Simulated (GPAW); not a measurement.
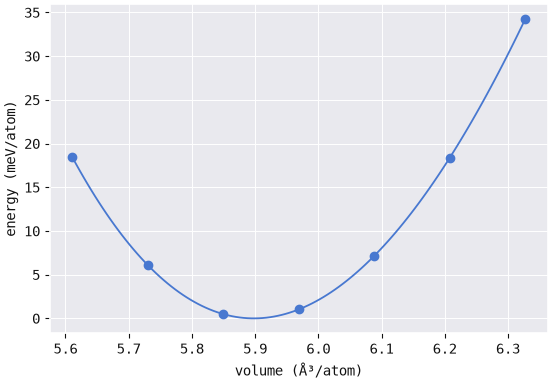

The plot gives the computed energy against volume.

Calculation (GPAW 26.7.0): PAW DFT in plane waves, on a grid or in atomic orbitals, no spin polarisation; energies at scaled volumes of the given cell, shape and fractions fixed, counted from the fit's minimum, third-order Birch-Murnaghan fit. Level: r2SCAN.

> For which of these solids was it computed?
A. TaN, Fm-3m (No. 225)
B. Si, P6/mmm (No. 191)
C. BN, P6_3mc (No. 186)

C, BN: energy from 0.46 meV/atom to 34.24 meV/atom, V0 5.898 Å³/atom, B0 391 GPa. The others give: Si, energy from 0.00 meV/atom to 38.66 meV/atom, V0 14.97 Å³/atom, B0 113 GPa; TaN, energy from 0.33 meV/atom to 57.88 meV/atom, V0 10.65 Å³/atom, B0 343 GPa.

For BN, limits of the calculation: the fit and the printed pressures may not fully agree, or the minimum may lie near the end of the range; the atomic fractions, and in a volume scan the shape, are frozen while scaling, which makes layered, chain and framework solids too stiff.

For Si, limits of the calculation: the fit and the printed pressures may not fully agree, or the minimum may lie near the end of the range; the atomic fractions, and in a volume scan the shape, are frozen while scaling, which makes layered, chain and framework solids too stiff.

For TaN, limits of the calculation: the fit and the printed pressures may not fully agree, or the minimum may lie near the end of the range.

Run times: 3 timed runs behind this (r2SCAN equation of state) took 67 s to 8.8 min of wall time each, on 1 to 4 threads or MPI ranks of AMD EPYC 7R43 (Zen 3) or Arm Neoverse V1. The hosts were shared with other jobs, which can slow a run.
